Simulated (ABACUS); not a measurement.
# KMnF3 (Pm-3m) in ABACUS: equation of state, part 2 of 2

ABACUS 3.10.1.

## Step 5: Equation of state, PBE, collinear spin, ferromagnetic start, 14.70 Å³/atom

File INPUT:

```
INPUT_PARAMETERS
suffix              KMnF3
calculation         scf
basis_type          pw
pseudo_dir          ./
symmetry            1
dft_functional      pbe
ecutwfc             97
pseudo_rcut         10
nspin               2
nbands              30
ks_solver           dav
smearing_method     fd
smearing_sigma      0.00367493
scf_thr             1e-08
scf_nmax            100
mixing_type         broyden
mixing_beta         0.4
cal_force           1
cal_stress          1
kpar                4
```

File STRU:

```
ATOMIC_SPECIES
Mn 54.9380 Mn.upf
K 39.0983 K.upf
F 18.9984 F.upf

LATTICE_CONSTANT
1.8897261246

LATTICE_VECTORS
4.1893000000 0.0000000000 0.0000000000
0.0000000000 4.1893000000 0.0000000000
0.0000000000 0.0000000000 4.1893000000

ATOMIC_POSITIONS
Direct

Mn
0.0
1
0.0000000000 0.0000000000 0.0000000000 1 1 1 mag 4

K
0.0
1
0.5000000000 0.5000000000 0.5000000000 1 1 1 mag 0

F
0.0
3
0.0000000000 0.0000000000 0.5000000000 1 1 1 mag 0
0.0000000000 0.5000000000 0.0000000000 1 1 1 mag 0
0.5000000000 0.0000000000 0.0000000000 1 1 1 mag 0
```

File KPT:

```
K_POINTS
0
Gamma
6 6 6 0 0 0
```

The run is started by

```console
OMP_NUM_THREADS=1 mpirun -np 4 abacus > log
```

It took 46 s on 4 MPI ranks of Intel Xeon at 2.60GHz (Ice Lake), shared host; peak memory 0.92 GiB.

The run converged. Its results:

| Property | Result |
| --- | --- |
| Free energy | -5800.3933 eV |
| Pressure | 2.9 GPa |
| Band gap on the k mesh | 1.40 eV, indirect (least direct gap 2.26 eV) |
| Net moment | 5.00 μB per cell |
| Absolute moment | 5.01 μB per cell |

Caveat: a cell with one magnetic atom can't hold antiferromagnetic order, which such compounds often take.

## Step 6: Equation of state, PBE, collinear spin, ferromagnetic start, 15.00 Å³/atom (volume scaled by 1.02)

INPUT is that of step 5.

Edit STRU of step 5 so:

```diff
@@ -9,5 +9,5 @@
 LATTICE_VECTORS
-4.1893000000 0.0000000000 0.0000000000
-0.0000000000 4.1893000000 0.0000000000
-0.0000000000 0.0000000000 4.1893000000
+4.2170445172 0.0000000000 0.0000000000
+0.0000000000 4.2170445172 0.0000000000
+0.0000000000 0.0000000000 4.2170445172
```

KPT is that of step 5.

Potentials or basis: PseudoDojo NC SR 0.4.1 PBE standard, plane waves.

The run is started by

```console
OMP_NUM_THREADS=1 mpirun -np 4 abacus > log
```

It took 50 s on 4 MPI ranks of Intel Xeon at 2.60GHz (Ice Lake), shared host; peak memory 0.92 GiB.

Results (log left out):

| Property | Result |
| --- | --- |
| Free energy | -5800.4131 eV |
| Pressure | 1.4 GPa |
| Band gap on the k mesh | 1.43 eV, indirect (least direct gap 2.33 eV) |
| Net moment | 5.00 μB per cell |
| Absolute moment | 5.01 μB per cell |

Caveat: a cell with one magnetic atom can't hold antiferromagnetic order, which such compounds often take.

## Step 7: Equation of state, PBE, collinear spin, ferromagnetic start, 15.29 Å³/atom (volume scaled by 1.04)

INPUT is that of step 6.

Edit STRU of step 6 so:

```diff
@@ -9,5 +9,5 @@
 LATTICE_VECTORS
-4.2170445172 0.0000000000 0.0000000000
-0.0000000000 4.2170445172 0.0000000000
-0.0000000000 0.0000000000 4.2170445172
+4.2444286904 0.0000000000 0.0000000000
+0.0000000000 4.2444286904 0.0000000000
+0.0000000000 0.0000000000 4.2444286904
```

KPT is that of step 6.

Potentials or basis: PseudoDojo NC SR 0.4.1 PBE standard, plane waves.

The run is started by

```console
OMP_NUM_THREADS=1 mpirun -np 4 abacus > log
```

running log:

```text
ABACUS v3.10.1

               Atomic-orbital Based Ab-initio Computation at UStc

 ------------------------------------------------------------------------------------

 READING GENERAL INFORMATION
                           global_out_dir = OUT.KMnF3/
                           global_in_card = INPUT
                               pseudo_dir = ./
                              orbital_dir =
                                    DSIZE = 4
                                    GSIZE = 1

 READING UNITCELL INFORMATION
                                    ntype = 3
                  lattice constant (Bohr) = 1.88973
              lattice constant (Angstrom) = 1

 READING ATOM TYPE 1
                               atom label = Mn
                      L=0, number of zeta = 1
                      L=1, number of zeta = 1
                      L=2, number of zeta = 1
             number of atom for this type = 1
               magnetization of element 1 = 4

 READING ATOM TYPE 2
                               atom label = K
                      L=0, number of zeta = 1
                      L=1, number of zeta = 1
                      L=2, number of zeta = 1
             number of atom for this type = 1
               magnetization of element 2 = 0

 READING ATOM TYPE 3
[... 449 lines left out ...]
 E_descf        0.0000000000         0.0000000000
 E_exx          0.0000000000         0.0000000000
 E_Fermi        0.5562985621         7.5688302334
----------------------------------------------------------

 charge density convergence is achieved
 final etot is -5800.4205158 eV
 EFERMI = 7.5688302334 eV

 STATE ENERGY(eV) AND OCCUPATIONS    NSPIN == 2
SPIN UP :
 1/5 kpoint (Cartesian) = 0.0000 0.0000 0.0000 (8385 pws)
       1       -74.3835     0.00462963
       2       -43.3260     0.00462963
       3       -43.3260     0.00462963
       4       -43.3260     0.00462963
       5       -23.6497     0.00462963
       6       -17.3615     0.00462963
[... 150 lines left out ...]
      29        14.1041    9.54764e-59
      30        14.3782    3.97213e-61

SPIN DOWN :
 1/5 kpoint (Cartesian) = 0.0000 0.0000 0.0000 (8385 pws)
       1       -69.6903     0.00462963
       2       -38.3497     0.00462963
       3       -38.3497     0.00462963
       4       -38.3497     0.00462963
       5       -23.6495     0.00462963
       6       -17.2168     0.00462963
[... 22 lines left out ...]
      29        14.6044    3.59202e-64
      30        14.6044    3.59202e-64

[... levels at 4 further k points ...]

------------------------------------------------------------------------------------------
 TOTAL-FORCE (eV/Angstrom)
------------------------------------------------------------------------------------------
                       Mn1         0.0000000000         0.0000000000         0.0000000000
                        K1         0.0000000000         0.0000000000         0.0000000000
                        F1         0.0000000000         0.0000000000         0.0000000000
                        F2         0.0000000000         0.0000000000         0.0000000000
                        F3         0.0000000000         0.0000000000         0.0000000000
------------------------------------------------------------------------------------------

----------------------------------------------------------------
 TOTAL-STRESS (KBAR)
----------------------------------------------------------------
         1.7533134634        -0.0000000000        -0.0000000000
         0.0000000000         1.7533134634        -0.0000000000
         0.0000000000        -0.0000000000         1.7533134634
----------------------------------------------------------------
 TOTAL-PRESSURE: 1.753313 KBAR

 --------------------------------------------
 !FINAL_ETOT_IS -5800.4205157917695033 eV
 --------------------------------------------
```

stdout:

```text
ABACUS Total thread number: 4,Local thread limit: 128
v3.10.1

               Atomic-orbital Based Ab-initio Computation at UStc

[... 41 lines left out ...]
 TOTAL-STRESS (KBAR)
----------------------------------------------------------------
         1.7533134634        -0.0000000000        -0.0000000000
         0.0000000000         1.7533134634        -0.0000000000
         0.0000000000        -0.0000000000         1.7533134634
----------------------------------------------------------------
 TOTAL-PRESSURE: 1.753313 KBAR
```

It took 57 s on 4 MPI ranks of Intel Xeon at 2.60GHz (Ice Lake), shared host; peak memory 0.92 GiB.

Results:

* Free energy: -5800.4205 eV
* Pressure: 0.2 GPa
* Band gap on the k mesh: 1.47 eV, indirect (least direct gap 2.39 eV)
* Net moment: 5.00 μB per cell
* Absolute moment: 5.01 μB per cell

Caveat: a cell with one magnetic atom can't hold antiferromagnetic order, which such compounds often take.

## Step 8: Equation of state, PBE, collinear spin, ferromagnetic start, 15.59 Å³/atom (volume scaled by 1.06)

INPUT is that of step 7.

Edit STRU of step 7 so:

```diff
@@ -9,5 +9,5 @@
 LATTICE_VECTORS
-4.2444286904 0.0000000000 0.0000000000
-0.0000000000 4.2444286904 0.0000000000
-0.0000000000 0.0000000000 4.2444286904
+4.2714639970 0.0000000000 0.0000000000
+0.0000000000 4.2714639970 0.0000000000
+0.0000000000 0.0000000000 4.2714639970
```

KPT is that of step 7.

The run is started by

```console
OMP_NUM_THREADS=1 mpirun -np 4 abacus > log
```

Wall time 57 s (4 MPI ranks of Intel Xeon at 2.60GHz (Ice Lake), shared host); peak memory 0.96 GiB.

It converged, with:

```
Free energy            : -5800.4169 eV
Pressure               : -1.0 GPa
Band gap on the k mesh : 1.50 eV, indirect (least direct gap 2.45 eV)
Net moment             : 5.00 μB per cell
Absolute moment        : 5.01 μB per cell
```

Caveat: a cell with one magnetic atom can't hold antiferromagnetic order, which such compounds often take.

## Step 9: Equation of state, PBE, collinear spin, ferromagnetic start

Potentials or basis: PseudoDojo NC SR 0.4.1 PBE standard, plane waves.

This step only gathers the single runs of the series.

What came out:

* Equilibrium volume: 15.34 Å³/atom
* Bulk modulus: 62 GPa
* Pressure derivative of the bulk modulus: 4.6

Energy against volume, from the lowest point:
```tsv
volume (Å³/atom)	energy (meV/atom)
13.822	35.12
14.116	21.93
14.411	12.16
14.705	5.45
14.999	1.49
15.293	0.00
15.587	0.73
```

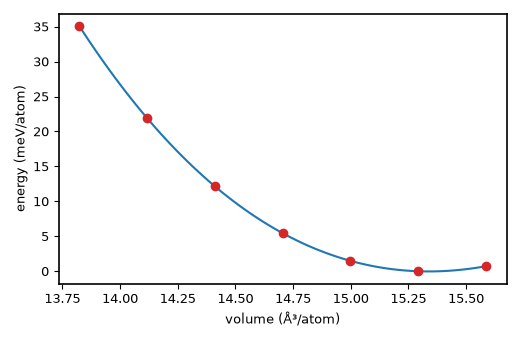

Energy against volume with the fitted curve.

## Step 10: Comparison with measurements

Step 9. The cell as given is a measured one (14.70 Å³/atom); PBE puts the equilibrium volume +4.3 % from it, thermal expansion not counted.
